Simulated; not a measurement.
CaO

```xyz
8
Lattice="2.4154 -2.4154 0.0000 2.4154 2.4154 0.0000 0.0000 0.0000 9.6628" Properties=species:S:1:pos:R:3 pbc="T T T"
Ca    2.4154    1.2077    1.2079
Ca    2.4154   -1.2077    8.4550
Ca    2.4154    1.2077    6.0393
Ca    2.4154   -1.2077    3.6236
O     2.4154    1.2077    3.6236
O     2.4154   -1.2077    6.0393
O     2.4154    1.2077    8.4550
O     2.4154   -1.2077    1.2079
```

Space group Fm-3m; a cell that goes back to a database of computed crystals (as listed there, or changed since), not necessarily the ambient phase; started from the database_64 prototype, which need not be the ambient phase.

These are results of an electronic-structure code, DFT PBE, scalar-relativistic, plane waves, PAW, not measurements.

Question: What can the converged valence pseudo-density and electron localisation function tell about the bonding?

Answer: Ca–O (2.42 Å): ρ is about 0.25 e/Å³ halfway; the ELF is about 0.10 at the midpoint (a largely ionic contact).

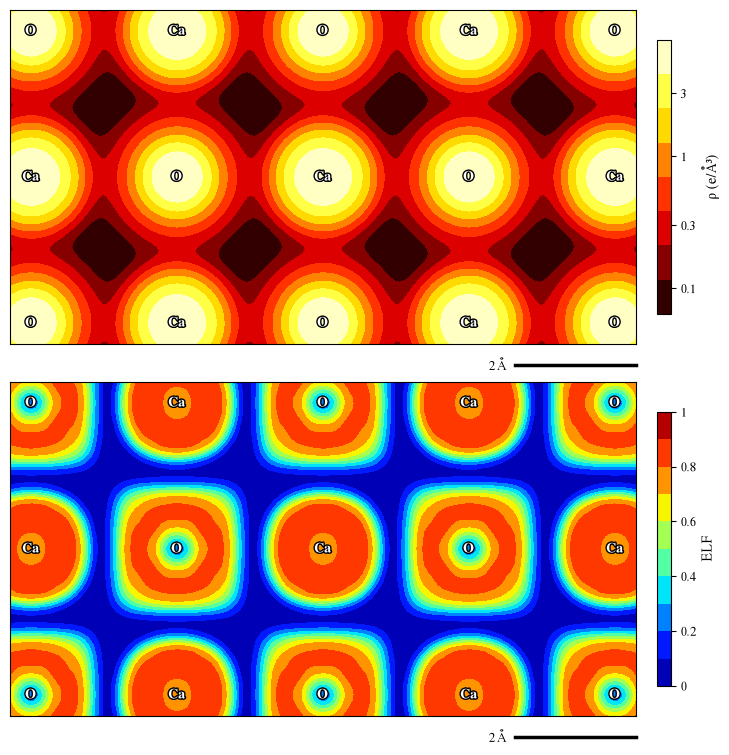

Computed valence pseudo-density and electron localisation function on the (110) plane of the calculation cell, in this order. 

The density is the valence pseudo-density of a PAW calculation; it isn't the true density close to the nuclei.

The PBE cell relaxation behind this (8 atoms in its input) took 39 s of wall time on one thread of Arm Neoverse V1, with a peak memory of 0.47 GiB. Launch command: `dft run input.yaml --threads 1 --pin off --max-ram 2560MiB --backend cpu --events-out ev --progress --plain --runs-dir out`. The host was shared with other jobs. The program was a development build.
